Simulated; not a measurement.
# TaN: single-point calculation (part 3 of 3)

The same run, continued: TaN (2 atoms in the cell); DFT r2SCAN+U, scalar-relativistic, plane waves, PAW, Ueff = 3 eV on Ta atom 1 d, spin-polarised; cutoff 500 eV, 7×7×7 k-mesh, Gaussian smearing of 0.05 eV, collinear spins. The structure derives from an entry of the Crystallography Open Database. It belongs to a series of runs on one base structure; here: random orbitals: harmonics, high filling.

Geometry of the input (Å; fractional positions):
```
2.9380  0.0000  0.0000
-1.4690  2.5444  0.0000
0.0000  0.0000  2.8830
Ta 0.3333  0.6667  0.5000
N  0.0000  0.0000  0.0000
```

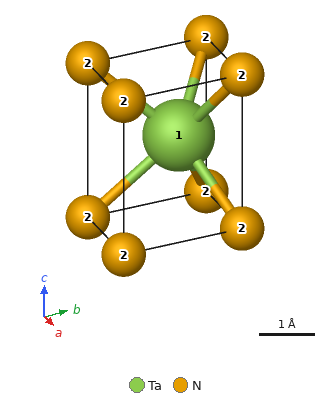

Fig. 1: The structure as given in the input (ball-and-stick view of the cell of the calculation, seen slightly off an axis; atoms are numbered from 1 in the order of the input).

**Output, continued**
```
this state was not tested for a lower state beside it, because the mixer in use, unlike msr1, does not test its closes by its own steps (another_mixer; see scf.mixing.algorithm and scf.lower_state_search)
SCF converged after 32 iterations
Magnetization: 0.0000 μB (9.0000 up, 9.0000 down)
Absolute magnetization: 0.0000 μB (∫|ρ↑−ρ↓|, with the PAW one-centre terms)
Spin contamination: 0.0000 ħ² per cell (⟨S²⟩ above its minimum at these occupations)
Per-site moments (μB) at R_I (Å): [(2.9456832098272492e-6, 0.9182373180157438), (-2.1978183045677e-6, 0.9182373180157438)]
Free energy (F): -10328.411114 eV
Harris-Foulkes:  -10328.411114 eV  (|F-HF|=1.07e-10)
Internal energy: -10328.410666 eV  (E = F + TS)
E sigma→0 (E₀):  -10328.410890 eV
Entropy (-TS):   -0.000448 eV (-0.224 meV/atom)
Fermi energy:    20.405500 eV
--- Per-component energies (eV) ---
  E_band       = -67.265423
  E_kinetic    = 501.551269
  E_local      = -603.599017  (includes V_loc(G=0)·N_el)
  E_nonlocal   = 59.333388
  E_hartree    = 203.814876
  E_xc         = -265.948928
  E_vxc        = -308.650185  (∫ρ·V_xc dr)
  E_hubbard    = 3.363204  (on-site DFT+U / exact-exchange correction)
  E_vhub       = 1.196455  (the Hubbard potential's part of the band-sum identity)
  E_paw        = -8552.117403  (= ΣΔE_a)
  E_vpaw       = -140.527252  (= ΣTr[D̂ρ^β])
  E_aug_tail   = 0.000081  (compensation charges beyond the density's cutoff)
  E_vtau       = 15.800077  (kinetic-family band-sum trace: ∫τ·v_τ [+ j·A + Jᵃ·Aᵃ] dr)
  E_ewald      = -1674.022290
  E_core_change = -0.785845  (= ΣΔE_core)
  E_smearing   = -0.000448  (= −TS)
  E_closure    = 0.000000  (closes the sum)
  Σ components = -10328.411114   (vs F -10328.411114, Δ=0.00e0)
--- Specified on-site occupations, and those of the state reported ---
  electrons in the specified blocks: 2.1000 specified, 3.6866 found
  site 0 (l=d) ↑: largest change of an orbital's occupation 0.7094; electrons 2.0000 specified, 1.8433 found; spectral distance 0.8996
  site 0 (l=d) ↓: largest change of an orbital's occupation 0.4707; electrons 0.1000 specified, 1.8433 found; spectral distance 0.8065
--- Forces (eV/Å), atoms counted from 1 ---
  atom   1  Ta    -0.00000000    -0.00000362     0.00000000
  atom   2  N      0.00000000     0.00000356     0.00000000
  max |Σ_I F_I| component: 6.35e-8 eV/Å
--- Stress (GPa, compression-positive) ---
        2.860321       0.000000       0.000000
        0.000000       2.860791       0.000000
        0.000000       0.000000       2.272946
  P = ⅓ Tr σ = 2.6647 GPa (26.647 kbar)
--- Band table (eV; the first three rows and the last of 128) ---
  k-point 0 ↑: bands = ["-50.3330", "-15.9717", "-15.7297", "-15.7297", "1.5495", "15.5646", "15.5646", "15.7837", "17.2000", "22.7059", "24.1122", "24.1122", "25.1203", "25.1203"]
  k-point 1 ↑: bands = ["-50.3229", "-16.1606", "-15.7145", "-15.7145", "1.9603", "14.5011", "15.7395", "15.7395", "18.2760", "22.6541", "22.6541", "23.4263", "25.8105", "25.8105"]
  k-point 2 ↑: bands = ["-50.3000", "-16.5651", "-15.6804", "-15.6804", "2.9769", "12.4201", "16.1563", "16.1563", "20.3859", "21.1247", "21.1247", "25.0636", "25.3761", "25.3761"]
  k-point 63 ↓: bands = ["-50.2112", "-16.6362", "-16.4314", "-15.9301", "3.8192", "12.8727", "13.5915", "15.5930", "18.8548", "24.4157", "24.8328", "25.7122", "27.6839", "31.2003"]
Occupation matrices written to [file]
--- Löwdin populations: 2 sites ---
  site symbol       q [e]    m [muB]
     0     Ta     12.1381     0.0000
     1      N      5.7682    -0.0000
  spilling = 0.005204 (of n_electrons = 18.000000)
--- Occupation matrices: 1 shell (run DFT+U table (all-electron-ortho-atomic); ε = 1.11e-3) ---
  Ta0 d_5D: site group D3h (-6m2)
  Ta0 d_5D up     Tr n = 1.8433  λ = 0.261 0.261 0.416 0.416 0.491  [2× xz 0.50 E''(1.00) | 2× x2-y2 0.50 E'(1.00) | z2 1.00 A1'(1.00)]
  Ta0 d_5D dn     Tr n = 1.8433  λ = 0.261 0.261 0.416 0.416 0.491  [2× xz 0.50 E''(1.00) | 2× x2-y2 0.50 E'(1.00) | z2 1.00 A1'(1.00)]
  specified occupation → Ta0 d_5D up: matrix, ‖Δ‖_F = 1.1165, Tr Δ = +0.1567, displaced = 1.1854, d_λ = 0.8996; orbital distance = 1.5811
  specified occupation → Ta0 d_5D dn: matrix, ‖Δ‖_F = 0.8065, Tr Δ = -1.7433, displaced = 0.8717, d_λ = 0.8065; orbital distance = 0.0000
  Tr n, λ and their labels are of the run-group-symmetrised matrices; stabiliser: 24 of 24 elements of G0×{1,Θ} (closed), max defect 1.4e-5 at τ = 2.4e-4
```

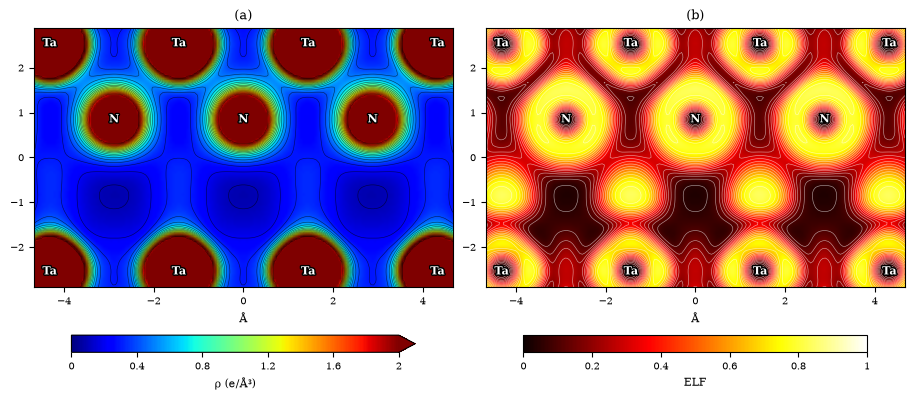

Fig. 2: (a) valence electron density; (b) electron localisation function on the (110) plane of the conventional cell. The section cuts through Ta and N sites. Ta–N (2.23 Å): ρ at the midpoint is about 0.53 e/Å³; the ELF is about 0.20 at the midpoint (a polar contact without a shared pair, in a metal). Ta–Ta (2.88 Å): ρ at the midpoint is about 0.29 e/Å³; the ELF is about 0.25 at the midpoint; no localised pair between them. Away from the nuclei the density in this plane falls to 0.08 e/Å³ at its lowest. The strong features right at Ta lie inside the PAW spheres (semicore, d or f shells) and say nothing about bonding. The fields are those of the smooth PAW valence density.

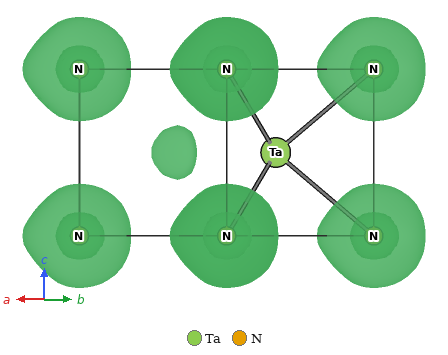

Fig. 3: Isosurface of the ELF at 0.65 (green), seen along [110]. Only the valence region is drawn (cores and ρ < 0.01 e/Å³ removed). Sticks mark near contacts. The outline is the cell set on symmetry axes. Profiles from the grid: Ta–N (2.23 Å): the ELF is about 0.20 at the midpoint (no shared pair; the contact is polar). Ta–Ta (2.88 Å): the ELF is about 0.25 at the midpoint; no shared electron pair.

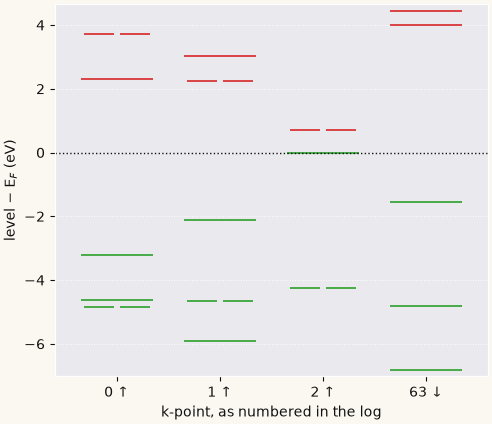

Fig. 4: Kohn–Sham levels near the Fermi level (dotted) at the few k-points that the log prints; levels within 0.02 eV of each other stand side by side. The system is metallic on the full mesh.

**Key numbers**

| quantity | value |
| --- | --- |
| outcome | converged |
| space group (tolerance 0.01 Å) | P-6m2 (187) |
| electrons treated | 18 |
| free energy | −10328.4111 eV |
| Fermi energy | 20.406 eV |
| gap on the k-point mesh | none (metallic) |
| net moment of the cell | 0.00 μB |
| integrated absolute moment | 0.00 μB |
| pressure | 2.66 GPa |
| largest force (length of the vector) | under 0.001 eV/Å |
| wall time | 24 s (CPU time 48 s) |
| peak memory | 0.41 GiB |

**Notes**

The program warns: starting moments were lost or changed; the typed occupations were not kept; no lower state was ruled out; the occupation matrices lower the symmetry. Spin–orbit coupling is left out, which matters for Ta.

Hardware used: 2 threads of Arm Neoverse V2. The host was shared with other jobs. The program was a development build.
